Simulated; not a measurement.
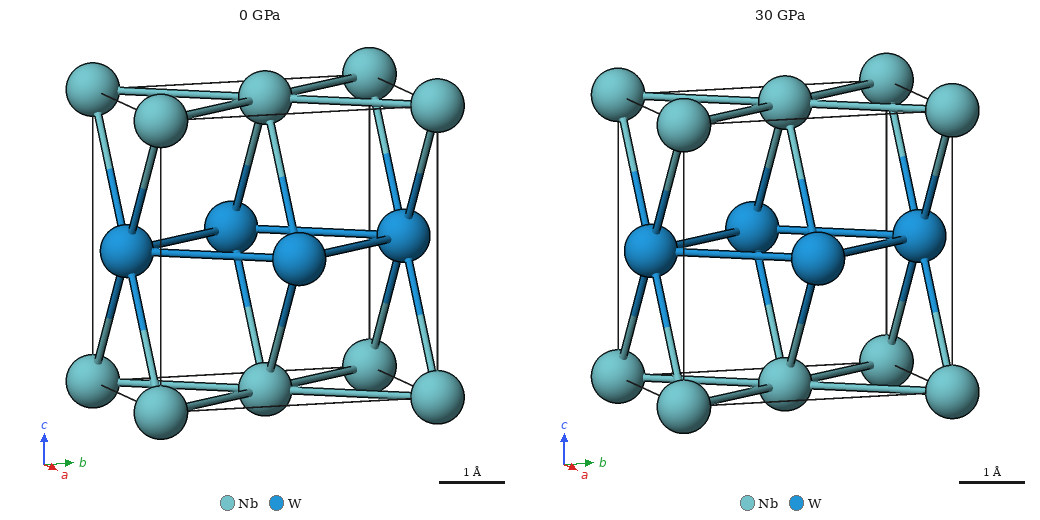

NbW, space group Cmmm (No. 65), relaxed (cell and atoms) under a series of hydrostatic pressures; the conventional cell is drawn at the lowest and the highest, to one scale (sticks follow a distance rule). The start was a structure listed in the Materials Project. It needn't be the stable form of this composition.

Alike in all runs: unnamed code; functional PBEsol; potentials built-in PAW; cutoff 420 eV; k mesh 10 × 10 × 6 on the run's cell of 2 atoms; occupations fermi-dirac, width 0.05 eV; no spin polarisation; no spin-orbit coupling.

```tsv
pressure (GPa)	volume (Å³/atom)	a (Å)	b (Å)	c (Å)
0.0	16.433	3.200	4.511	4.553
2.0	16.303	3.192	4.502	4.539
5.0	16.119	3.180	4.486	4.521
10.0	15.834	3.161	4.461	4.491
20.0	?	?	?	?
30.0	14.887	3.095	4.377	4.396
```

Fit a third-order Birch-Murnaghan equation to the rows given and use it to fill in the volume that is left out.

Answer. The fit gives V0 = 16.43 Å³/atom, B0 = 251 GPa and B0′ = 3.9, which puts the volume at 20.0 GPa at 15.33 Å³/atom. The run gave volume 15.328 Å³/atom; a 3.127 Å; b 4.417 Å; c 4.439 Å.

Which axis yields most up to 30 GPa?

Answer. The c axis: a −3.3 %, b −3.0 %, c −3.5 %, against −9.4 % in volume.

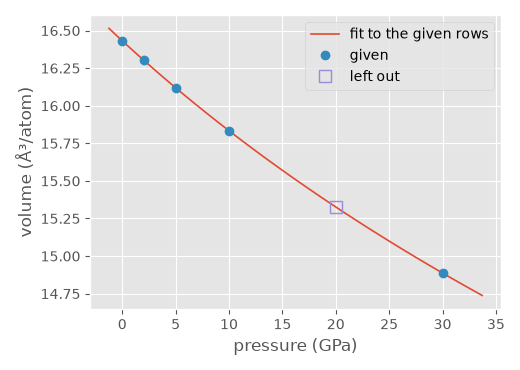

Volume against pressure, with the fit. The structure was kept in its own symmetry, so a change to another phase within this range wouldn't be seen.

Caveat: the plane-wave basis is chosen anew once the cell has moved, so the energies of steps on either side of that aren't comparable; spin-orbit coupling is left out, which matters for W, if less for volumes and forces than for levels.

Time and hardware: 6 timed runs behind this (PBEsol cell relaxation; inputs of 2 atoms) took 15 to 18 s of wall time each (median 16 s), on 2 threads of Arm Neoverse V2. Launch command: `dft run input.yaml --threads 2 --pin off --max-ram 5632MiB --backend cpu --events-out ev --progress --plain --runs-dir out`. The hosts were shared with other jobs. The program was a development build.
